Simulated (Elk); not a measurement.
# Nb: 6 runs along one coordinate

System: Nb (Im-3m, 1 atom in the cell).
Method: Kohn-Sham DFT of a periodic cell, PBEsol, APW+lo converged, no spin polarisation (Elk 11.2.3 (patched build)).

The 6 runs differ only in the geometry, by an even scaling of the cell at fixed fractional positions. The structure derives from an entry of the Crystallography Open Database.

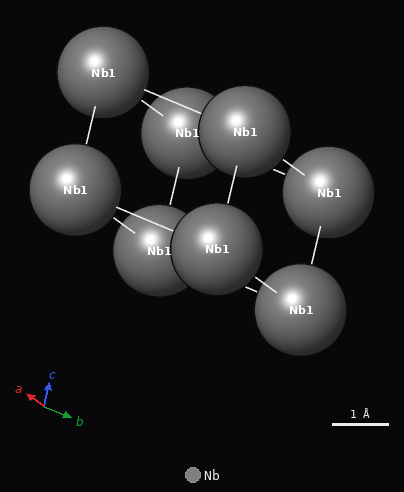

Figure 1. The structure of run 4 (spheres-only view of the cell of the calculation, seen at an oblique angle; atoms are numbered from 1 in the order of the input). An atom can appear more than once, as a periodic image.

### Input (elk.in) of run 4
```
tasks
  0

xctype
  22

rgkmax
  10.0

gmaxvr
  20.0

lmaxapw
  10

lmaxo
  8

nrmtscf
  1.5

nxlo
  2

lorbcnd
  .true.

nempty
  8

epspot
  1e-06

epsengy
  1e-05

maxscl
  120

stype
  3

swidth
  0.001837466

tforce
  .true.

sppath
  './'

avec
  -3.16523429787 3.16523429787 3.16523429787
  3.16523429787 -3.16523429787 3.16523429787
  3.16523429787 3.16523429787 -3.16523429787

atoms
  1
  'Nb.in'
  1
  0.0000000000 0.0000000000 0.0000000000   0.000 0.000 0.000

ngridk
  11 11 11
```

### Species file Nb.in of run 4
```
 'Nb'                                       : spsymb
 'niobium'                                  : spname
  -41.0000                                  : spzn
   169357.9704                              : spmass
  0.312348E-06    2.5500    48.5558    600    : rminsp, rmt, rmaxsp, nrmt
  15                                        : nstsp
   1   0   1   2.00000  T                   : nsp, lsp, ksp, occsp, spcore
   2   0   1   2.00000  T
   2   1   1   2.00000  T
   2   1   2   4.00000  T
   3   0   1   2.00000  T
   3   1   1   2.00000  T
   3   1   2   4.00000  T
   3   2   2   4.00000  T
   3   2   3   6.00000  T
   4   0   1   2.00000  F
   4   1   1   2.00000  F
   4   1   2   4.00000  F
   4   2   2   3.00000  F
   4   2   3   1.00000  F
   5   0   1   1.00000  F
   1                                        : apword
    0.1500   0  F                           : apwe0, apwdm, apwve
   0                                        : nlx
   6                                        : nlorb
   0   2                                    : lorbl, lorbord
    0.1500   0  F                           : lorbe0, lorbdm, lorbve
    0.1500   1  F
   1   2                                    : lorbl, lorbord
    0.1500   0  F                           : lorbe0, lorbdm, lorbve
    0.1500   1  F
   2   2                                    : lorbl, lorbord
    0.1500   0  F                           : lorbe0, lorbdm, lorbve
    0.1500   1  F
   0   2                                    : lorbl, lorbord
    0.1500   0  F                           : lorbe0, lorbdm, lorbve
   -2.1446   0  T
   1   2                                    : lorbl, lorbord
    0.1500   0  F                           : lorbe0, lorbdm, lorbve
   -1.2440   0  T
   2   2                                    : lorbl, lorbord
    0.1500   0  F                           : lorbe0, lorbdm, lorbve
   -0.1141   0  T
```

Command:
```bash
OMP_NUM_THREADS=2 elk
```

Run 2 differs from it as follows:
```diff
-  -3.16523429787 3.16523429787 3.16523429787
-  3.16523429787 -3.16523429787 3.16523429787
-  3.16523429787 3.16523429787 -3.16523429787
+  -3.10191255137 3.10191255137 3.10191255137
+  3.10191255137 -3.10191255137 3.10191255137
+  3.10191255137 3.10191255137 -3.10191255137
```

### Results, with one run withheld

```csv
run,volume per atom (Å³),"free energy per atom, from the lowest run given (meV)"
1,17.322,0.00
2,17.691,?
3,18.060,4.29
4,18.797,39.85
5,19.165,67.74
6,19.534,101.52
```

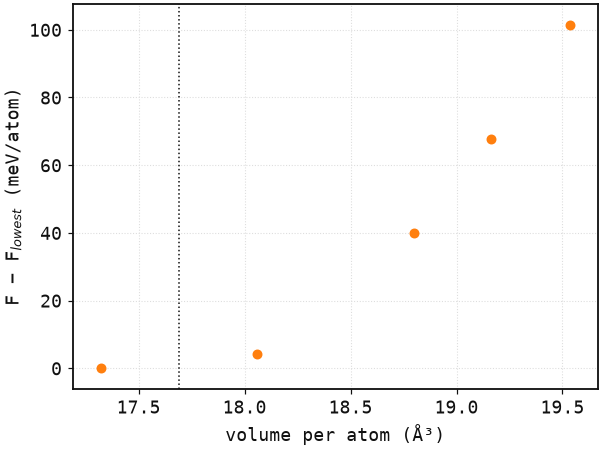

Figure 2. Free energy per atom of the runs given; the dotted line marks run 2.

Estimate the energy of run 2 from the others.

A cubic polynomial in V^(−2/3) (the Birch–Murnaghan form), fitted to the 5 runs given, misses them by at most 0.04 meV per atom. With x = V^(−2/3) − 0.14272 Å⁻², it reads F = 24.642 − 10667 x + 1.0603e+06 x² − 2.0292e+06 x³ (meV per atom). At run 2 it gives −2.15 meV per atom, and the run itself gives −2.10. The fit has its minimum at 17.595 Å³ per atom, where V d²F/dV² gives 182 GPa: the bulk modulus at this level, since symmetry fixes the shape and the positions.

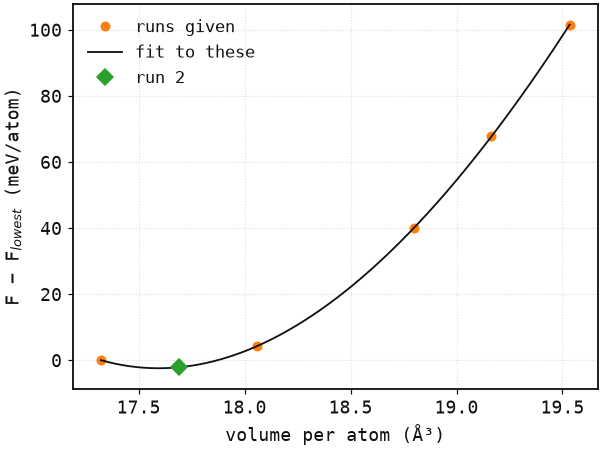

Figure 3. The fit and the withheld run.

### End of the output (run 2)
```
[...]
 Madelung                    :     -4623.7540529395
 xc potential                :     -153.65838288025
 exchange                    :     -114.56941643683
 correlation                 :     -2.4120038531298
 electron entropic           :    -0.56913885343695E-03
 total energy                :     -3818.3857712004



Charges :
 core                        :    28.00000000
 valence                     :    13.00000000
 interstitial                :    1.762909736
 muffin-tins (core leakage)
  species : 1 (Nb)
   atom 1                    :    39.23709026     (  0.2525557008E-06)
 total in muffin-tins        :    39.23709026
 total calculated charge     :    41.00010463
 total charge                :    41.00000000
 error                       :   0.1046345456E-03

┌──────────────────────────────┐
│ Self-consistent loop stopped │
└──────────────────────────────┘

Wrote STATE.OUT

Warning : forces can be off the total's slope at a low rgkmax or by a GGA

Forces :
 species :    1 (Nb)
  atom :    1
   Hellmann-Feynman          :     0.00000000    0.00000000   -0.00000000
   IBS                       :     0.00000000   -0.00000000    0.00000000
   total force               :     0.00000000    0.00000000    0.00000000
   total magnitude           :     0.00000000
```

The program warns: forces can be off the total's slope: 2 to 8 per cent in diamond at rgkmax 7 and under, 4e-4 Ha/bohr in iron by PBE: check them with a larger rgkmax.

Cost: 6 timed runs behind this (PBEsol equation of state) took 14 to 15 s of wall time each (median 15 s), on 2 threads of Arm Neoverse V1. The hosts were shared, so the times are rough.
